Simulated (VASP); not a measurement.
**Rh: geometry relaxation (part 3 of 3)**

The same run, continued: Rh (P1, 8 atoms in the cell); Kohn-Sham DFT of a periodic cell, RPBE, VASP PAW PBE potentials, recommended (VASP 6.6.1); cutoff 600 eV, 11×11×2 k-mesh, methfessel-paxton of 0.1 eV. The structure derives from a Materials Project entry. The run did not end well. It belongs to a series of runs on one base structure; here: all atoms moved at random, sigma 0.1 A a component.

Geometry of the input (Å; fractional positions):
```
2.6917  0.0000  0.0000
-1.3459  2.3311  0.0000
0.0000  0.0000  17.5961
Rh 0.9985  0.0471  0.0068
Rh 0.9877  0.9971  0.5009
Rh 0.3805  0.6982  0.1210
Rh 0.3439  0.6672  0.6219
Rh 0.0856  0.0301  0.2512
Rh 0.9437  0.9873  0.7449
Rh 0.6254  0.2408  0.3721
Rh 0.6347  0.3322  0.8813
```

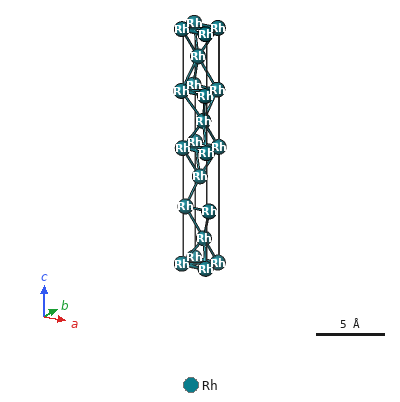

*The starting structure (ball-and-stick view of the cell of the calculation, set on other vectors, seen slightly off an axis).*

### Parts of OUTCAR, continued
```
 k-point     1 :       0.0000    0.0000    0.0000
  band No.  band energies     occupation
      1     -37.2742      2.00000
      2     -37.2097      2.00000
      3     -37.1507      2.00000
      4     -37.0508      2.00000
      5     -37.0083      2.00000
      6     -36.9294      2.00000
      7     -36.9122      2.00000
      8     -36.9020      2.00000
      9     -36.8975      2.00000
     10     -36.8868      2.00000
     11     -36.8799      2.00000
     12     -36.8734      2.00000
     13     -36.8630      2.00000
     14     -36.8547      2.00000
     15     -36.8514      2.00000
     16     -36.8416      2.00000
     17     -36.8409      2.00000
     18     -36.8348      2.00000
     19     -36.8281      2.00000
     20     -36.8232      2.00000
     21     -36.8124      2.00000
     22     -36.7938      2.00000
     23     -36.7886      2.00000
     24     -36.7818      2.00000
     25       2.4880      2.00000
     26       2.9604      2.00000
     27       3.0553      2.00000
     28       4.0772      2.00000
     29       4.1272      2.00000
     30       4.3621      2.00000
     31       4.4201      2.00000
     32       4.4949      2.00000
     33       6.5214      2.00000
     34       6.5944      2.00000
     35       6.6631      2.00000
     36       6.7109      2.00000
     37       6.7291      2.00000
     38       6.7844      2.00000
     39       6.8654      2.00000
     40       6.8772      2.00000
     41       6.9112      2.00000
     42       6.9374      2.00000
     43       6.9698      2.00000
     44       7.0309      2.00000
     45       7.0463      2.00000
     46       7.0633      2.00000
     47       7.0840      2.00000
     48       7.1416      2.00000
     49       7.1602      2.00000
     50       7.1936      2.00000
     51       7.2170      2.00000
     52       7.2641      2.00000
     53       7.3325      2.00000
     54       8.0475      2.00000
     55       8.2239      2.00000
     56       8.2845      2.00000
     57       8.3614      2.00000
     58       8.4207      2.00000
     59       8.4368      2.00000
     60       8.4795      2.00000
     61       8.5982      2.00000
     62       8.6642      2.00000
     63       8.7862      2.00000
     64       8.9538      2.00007
     65       9.0538      2.00860
     66       9.2123      1.83453
     67       9.3191      0.28912
     68       9.3682     -0.04243
     69       9.4306     -0.04707
     70       9.5120     -0.00353
     71       9.6699     -0.00000
     72      10.1366     -0.00000

 k-point     2 :       0.0909    0.0000    0.0000
  band No.  band energies     occupation
      1     -37.2652      2.00000
      2     -37.2023      2.00000
      3     -37.1454      2.00000
      4     -37.0532      2.00000
      5     -37.0140      2.00000
      6     -36.9387      2.00000
      7     -36.9319      2.00000
      8     -36.9236      2.00000
      9     -36.9115      2.00000
     10     -36.9062      2.00000
     11     -36.8972      2.00000
     12     -36.8918      2.00000
     13     -36.8728      2.00000
     14     -36.8659      2.00000
     15     -36.8615      2.00000
     16     -36.8514      2.00000
     17     -36.8483      2.00000
     18     -36.8472      2.00000
     19     -36.8442      2.00000
     20     -36.8286      2.00000
     21     -36.8156      2.00000
     22     -36.8136      2.00000
     23     -36.7970      2.00000
     24     -36.7899      2.00000
     25       2.7399      2.00000
     26       3.1986      2.00000
     27       3.2931      2.00000
     28       4.3042      2.00000
     29       4.3547      2.00000
     30       4.5558      2.00000
     31       4.6250      2.00000
     32       4.7009      2.00000
     33       6.3248      2.00000
     34       6.4504      2.00000
     35       6.5011      2.00000
     36       6.5414      2.00000
     37       6.6477      2.00000
     38       6.6944      2.00000
     39       6.7424      2.00000
     40       6.7874      2.00000
     41       6.8449      2.00000
     42       6.9932      2.00000
     43       7.0336      2.00000
     44       7.0777      2.00000
     45       7.0960      2.00000
     46       7.1345      2.00000
     47       7.1841      2.00000
     48       7.2225      2.00000
     49       7.2927      2.00000
     50       7.3262      2.00000
     51       7.3302      2.00000
     52       7.4222      2.00000
     53       7.4851      2.00000
     54       7.7179      2.00000
     55       7.7529      2.00000
     56       7.8804      2.00000
     57       8.1261      2.00000
     58       8.2678      2.00000
     59       8.3349      2.00000
     60       8.3881      2.00000
     61       8.4760      2.00000
     62       8.5561      2.00000
     63       8.7932      2.00000
     64       8.9458      2.00004
     65       9.0470      2.00666
     66       9.1205      2.05427
     67       9.3214      0.26243
     68       9.3792     -0.06256
     69       9.5405     -0.00096
     70      10.1718     -0.00000
     71      10.2353     -0.00000
     72      11.5117      0.00000

 k-point     3 :       0.0000    0.0909    0.0000
  band No.  band energies     occupation
      1     -37.2653      2.00000
      2     -37.2022      2.00000
      3     -37.1457      2.00000
      4     -37.0517      2.00000
      5     -37.0130      2.00000
      6     -36.9508      2.00000
      7     -36.9230      2.00000
      8     -36.9128      2.00000
      9     -36.9062      2.00000
     10     -36.9017      2.00000
     11     -36.8919      2.00000
     12     -36.8816      2.00000
     13     -36.8768      2.00000
     14     -36.8714      2.00000
     15     -36.8677      2.00000
     16     -36.8587      2.00000
     17     -36.8549      2.00000
     18     -36.8445      2.00000
     19     -36.8407      2.00000
     20     -36.8354      2.00000
     21     -36.8180      2.00000
     22     -36.8151      2.00000
     23     -36.8105      2.00000
     24     -36.7895      2.00000
     25       2.7441      2.00000
     26       3.2045      2.00000
     27       3.2982      2.00000
     28       4.3084      2.00000
     29       4.3587      2.00000
     30       4.5519      2.00000
     31       4.6224      2.00000
     32       4.7022      2.00000
     33       6.3654      2.00000
     34       6.5060      2.00000
     35       6.5499      2.00000
     36       6.5844      2.00000
     37       6.7309      2.00000
     38       6.7696      2.00000
     39       6.7965      2.00000
     40       6.8554      2.00000
     41       6.9184      2.00000
     42       6.9818      2.00000
     43       6.9945      2.00000
     44       7.0321      2.00000
     45       7.0846      2.00000
     46       7.1043      2.00000
     47       7.1348      2.00000
     48       7.1690      2.00000
     49       7.2295      2.00000
     50       7.2495      2.00000
     51       7.3233      2.00000
     52       7.3442      2.00000
     53       7.4257      2.00000
     54       7.7218      2.00000
     55       7.7677      2.00000
     56       7.9515      2.00000
     57       8.0330      2.00000
     58       8.2465      2.00000
     59       8.3010      2.00000
     60       8.3902      2.00000
     61       8.4737      2.00000
     62       8.5789      2.00000
     63       8.6933      2.00000
     64       8.9457      2.00004
     65       9.0207      2.00222
     66       9.1631      2.06371
     67       9.3504      0.02643
     68       9.4418     -0.03700
     69       9.6808     -0.00000
     70      10.0839     -0.00000
     71      10.1893     -0.00000
     72      11.4607      0.00000

 k-point     4 :      -0.0909    0.0909    0.0000
  band No.  band energies     occupation
      1     -37.2649      2.00000
      2     -37.2022      2.00000
      3     -37.1451      2.00000
      4     -37.0529      2.00000
      5     -37.0151      2.00000
      6     -36.9495      2.00000
      7     -36.9238      2.00000
      8     -36.9202      2.00000
      9     -36.9085      2.00000
     10     -36.9016      2.00000
     11     -36.8954      2.00000
     12     -36.8893      2.00000
     13     -36.8804      2.00000
     14     -36.8688      2.00000
     15     -36.8657      2.00000
     16     -36.8551      2.00000
     17     -36.8506      2.00000
     18     -36.8455      2.00000
     19     -36.8430      2.00000
     20     -36.8309      2.00000
     21     -36.8144      2.00000
     22     -36.8066      2.00000
     23     -36.8001      2.00000
     24     -36.7988      2.00000
     25       2.7446      2.00000
     26       3.2035      2.00000
     27       3.2984      2.00000
     28       4.3081      2.00000
     29       4.3627      2.00000
     30       4.5607      2.00000
     31       4.6263      2.00000
     32       4.7048      2.00000
     33       6.3339      2.00000
     34       6.5017      2.00000
     35       6.5336      2.00000
     36       6.5608      2.00000
     37       6.7149      2.00000
     38       6.7585      2.00000
     39       6.8081      2.00000
     40       6.8529      2.00000
     41       6.8915      2.00000
     42       6.9934      2.00000
     43       7.0102      2.00000
     44       7.0530      2.00000
     45       7.0787      2.00000
     46       7.1005      2.00000
     47       7.1408      2.00000
     48       7.1672      2.00000
     49       7.2245      2.00000
     50       7.2690      2.00000
     51       7.3463      2.00000
     52       7.3502      2.00000
     53       7.4362      2.00000
     54       7.7329      2.00000
     55       7.7519      2.00000
     56       7.8969      2.00000
     57       8.0951      2.00000
     58       8.2532      2.00000
     59       8.3035      2.00000
     60       8.3972      2.00000
     61       8.5002      2.00000
     62       8.5559      2.00000
     63       8.7572      2.00000
     64       8.9446      2.00004
     65       8.9684      2.00016
     66       9.1870      2.00184
     67       9.2911      0.67749
     68       9.4043     -0.06813
     69       9.5837     -0.00009
     70      10.1725     -0.00000
     71      10.2145     -0.00000
     72      11.5084      0.00000

 k-point     5 :       0.1818   -0.0000    0.0000
  band No.  band energies     occupation
      1     -37.2420      2.00000
      2     -37.1837      2.00000
      3     -37.1350      2.00000
      4     -37.0681      2.00000
      5     -37.0432      2.00000
      6     -36.9928      2.00000
      7     -36.9887      2.00000
      8     -36.9691      2.00000
      9     -36.9637      2.00000
     10     -36.9489      2.00000
     11     -36.9419      2.00000
     12     -36.9305      2.00000
     13     -36.9107      2.00000
     14     -36.8977      2.00000
     15     -36.8936      2.00000
     16     -36.8769      2.00000
     17     -36.8708      2.00000
     18     -36.8660      2.00000
     19     -36.8626      2.00000
     20     -36.8538      2.00000
     21     -36.8418      2.00000
     22     -36.8226      2.00000
     23     -36.8152      2.00000
     24     -36.8054      2.00000
     25       3.4311      2.00000
     26       3.8186      2.00000
     27       3.9092      2.00000
     28       4.7901      2.00000
     29       4.8534      2.00000
     30       5.0281      2.00000
     31       5.0990      2.00000
     32       5.1715      2.00000
     33       5.9072      2.00000
     34       6.1382      2.00000
     35       6.1970      2.00000
     36       6.2305      2.00000
     37       6.3852      2.00000
     38       6.4051      2.00000
     39       6.4659      2.00000
     40       6.5154      2.00000
     41       6.6848      2.00000
     42       6.9286      2.00000
     43       6.9749      2.00000
     44       7.0438      2.00000
     45       7.1703      2.00000
     46       7.2133      2.00000
     47       7.3437      2.00000
     48       7.4012      2.00000
     49       7.4548      2.00000
     50       7.5012      2.00000
     51       7.5497      2.00000
     52       7.6190      2.00000
     53       7.6887      2.00000
     54       7.7412      2.00000
     55       7.7620      2.00000
     56       7.8771      2.00000
     57       7.9039      2.00000
     58       7.9881      2.00000
     59       8.2915      2.00000
     60       8.3433      2.00000
     61       8.3897      2.00000
     62       8.4717      2.00000
     63       8.8320      2.00000
     64       8.9983      2.00076
     65       9.3755     -0.05733
     66       9.4158     -0.06036
     67       9.4455     -0.03382
     68       9.5282     -0.00172
     69       9.6295     -0.00001
     70      11.3279      0.00000
     71      11.4010      0.00000
     72      13.2915      0.00000

 [... the levels of 18 k-points are left out ...]

 k-point    24 :       0.0909    0.1818    0.0000
  band No.  band energies     occupation
      1     -37.2233      2.00000
      2     -37.1685      2.00000
      3     -37.1382      2.00000
      4     -37.0835      2.00000
      5     -37.0735      2.00000
      6     -37.0410      2.00000
      7     -37.0157      2.00000
      8     -36.9991      2.00000
      9     -36.9868      2.00000
     10     -36.9850      2.00000
     11     -36.9711      2.00000
     12     -36.9513      2.00000
     13     -36.9438      2.00000
     14     -36.9285      2.00000
     15     -36.9186      2.00000
     16     -36.9126      2.00000
     17     -36.9054      2.00000
     18     -36.8961      2.00000
     19     -36.8875      2.00000
     20     -36.8751      2.00000
     21     -36.8678      2.00000
     22     -36.8539      2.00000
     23     -36.8317      2.00000
     24     -36.8207      2.00000
     25       4.0374      2.00000
     26       4.3418      2.00000
     27       4.4149      2.00000
     28       5.0824      2.00000
     29       5.1621      2.00000
     30       5.2885      2.00000
     31       5.3877      2.00000
     32       5.4745      2.00000
     33       5.8412      2.00000
     34       5.8902      2.00000
     35       5.9485      2.00000
     36       6.1024      2.00000
     37       6.1951      2.00000
     38       6.2368      2.00000
     39       6.3111      2.00000
     40       6.3840      2.00000
     41       6.6449      2.00000
     42       6.7070      2.00000
     43       6.7325      2.00000
     44       6.7954      2.00000
     45       7.1403      2.00000
     46       7.1859      2.00000
     47       7.2216      2.00000
     48       7.2867      2.00000
     49       7.5383      2.00000
     50       7.6117      2.00000
     51       7.6615      2.00000
     52       7.6862      2.00000
     53       7.7956      2.00000
     54       8.0451      2.00000
     55       8.0795      2.00000
     56       8.2896      2.00000
     57       8.3782      2.00000
     58       8.3984      2.00000
     59       8.4268      2.00000
     60       8.4767      2.00000
     61       8.7726      2.00000
     62       8.7999      2.00000
     63       8.8276      2.00000
     64       9.0740      2.01724
     65       9.3315      0.16115
     66       9.4181     -0.05840
     67       9.4498     -0.03034
     68       9.8534     -0.00000
     69      10.0737     -0.00000
     70      12.0202      0.00000
     71      12.0871      0.00000
     72      14.4632      0.00000

 [... further k-points ...]

------------------------ aborting loop because EDIFF is reached ----------------------------------------

  FORCE on cell =-STRESS in cart. coord.  units (eV):
  Direction    XX          YY          ZZ          XY          YZ          ZX
  --------------------------------------------------------------------------------------
  -------------------------------------------------------------------------------------
  Total      -15.8942201    -15.2305221    -17.4032212     -0.6864943     -0.2619618     -0.1824544
  in kB     -196.9577473   -188.7333449   -215.6569643     -8.5068894     -3.2461747     -2.2609350
  external PRESSURE =    -200.4493522 kB  Pullay stress =       0.0000000 kB

 VOLUME and BASIS-vectors are now :
 -----------------------------------------------------------------------------
  energy-cutoff  :      600.00
  volume of cell :      129.29
      direct lattice vectors                 reciprocal lattice vectors
     2.835931072  0.014451689  0.006788631     0.351584799  0.203260858 -0.001137016
    -1.405450005  2.431039589  0.000293603    -0.002088589  0.410139257 -0.000605634
     0.044377807  0.027837721 18.698848936    -0.000127610 -0.000080234  0.053479650

 POSITION                                       TOTAL-FORCE (eV/Angst)
 -----------------------------------------------------------------------------------
     -0.04924      0.10405      0.02562         0.030617     -0.092033      0.079334
      1.43242      2.44208      9.33398         0.099697     -0.153813      0.073019
      0.08080      1.70369      2.38426         0.017126     -0.086682     -0.289390
      0.04105      1.63321     11.64574        -0.131438     -0.067533      0.101362
      0.18075      0.05945      4.63030        -0.227670     -0.100977      0.267339
      1.33945      2.44150     14.00000         0.105805      0.040228      0.155276
      1.47593      0.64581      7.02098         0.039904      0.381293     -0.095523
      1.37608      0.84960     16.43341         0.065959      0.079517     -0.291417
 -----------------------------------------------------------------------------------
    total drift:                                0.000126     -0.000053      0.000155

  FREE ENERGIE OF THE ION-ELECTRON SYSTEM (eV)
  ---------------------------------------------------
  free  energy   TOTEN  =       -51.5527089998 eV

  energy  without entropy=      -51.5495861450  energy(sigma->0) =      -51.55166805

--------------------------------------- Ionic step        3  -------------------------------------------

 number of electron     120.0000000 magnetization

 Free energy of the ion-electron system (eV)
  ---------------------------------------------------
  ext. energy  EPLUGINS =         0.00000000
  ---------------------------------------------------
  free energy    TOTEN  =       -52.95785989 eV

  energy without entropy =      -52.95335921  energy(sigma->0) =      -52.95635966

------------------------ aborting loop because hard stop was set ---------------------------------------
```

Cost: the RPBE cell relaxation behind this (8 atoms in its input) was stopped at its time limit after 56 min of wall time on one MPI rank of Intel Xeon Platinum 8488C (Sapphire Rapids). Command: `mpirun -np 1 vasp_std > vasp.out`. The host was shared, so the time is rough.
